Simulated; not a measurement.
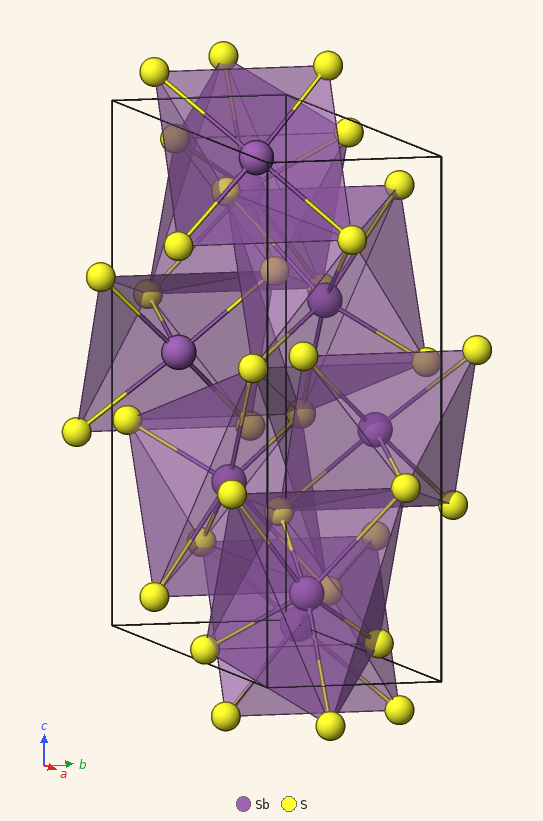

A polyhedral rendering, viewed slightly off an axis. Lines trace the edges of the conventional unit cell. Some neighbours outside the box are added.

Sb2S3, space group Pnma (No. 62), a = 11.474 Å, b = 3.842 Å, c = 11.206 Å, α = 90.00°, β = 90.00°, γ = 90.00°. Source of the structure: a structure listed in the Materials Project. Earlier steps of the study may have refined or changed the cell and positions. The program was used for an electronic-structure calculation on it.

This one geometry was computed with an electronic-structure code (DFT, plane waves, PAW) at five levels of theory: HSE06, PBE, PBE0, r2SCAN and PBE with spin-orbit coupling.

Which level gives the highest pressure at this volume, and what does that say about its equilibrium volume?

Highest: PBE (2.1 GPa) and PBE with spin-orbit coupling (2.2 GPa), which points to the largest equilibrium volume. Lowest, with the smallest volume: HSE06 (-0.1 GPa) and PBE0 (-0.2 GPa). Levels within 0.5 GPa of each other can't be told apart.

How does the band gap change with the level of theory?

PBE with spin-orbit coupling: a gap of 1.26 eV, indirect; PBE: a gap of 1.31 eV, indirect; r2SCAN: a gap of 1.50 eV, indirect; HSE06: a gap of 1.82 eV, indirect; PBE0: a gap of 2.44 eV, indirect.

Collect the results in a table.

| level | cutoff (eV) | k-mesh of the run's cell | gap (eV) | pressure (GPa) |
| --- | --- | --- | --- | --- |
| HSE06 | 420 | 2×4×2 | 1.82 | -0.1 |
| PBE | 420 | 2×6×2 | 1.31 | 2.1 |
| PBE0 | 420 | 2×4×2 | 2.44 | -0.2 |
| r2SCAN | 500 | 2×6×2 | 1.50 | 0.8 |
| PBE with spin-orbit coupling | 420 | 2×6×2 | 1.26 | 2.2 |

Gaps are taken on the k-mesh, the band path or extra points of each run.

Time and hardware: 5 timed runs behind this (inputs of 20 atoms) took 4.7 s to 3 min of wall time each (median 18 s), on one NVIDIA H100 GPU, with 2 threads of AMD EPYC 7R13 (Zen 3). Of these: r2SCAN single point, 4.7 s; PBE band structure, 18 s; HSE06 single point, 2.7 min; PBE0 single point, 3 min. This isn't a like-for-like benchmark. The hosts were shared with other jobs. The program was a development build.
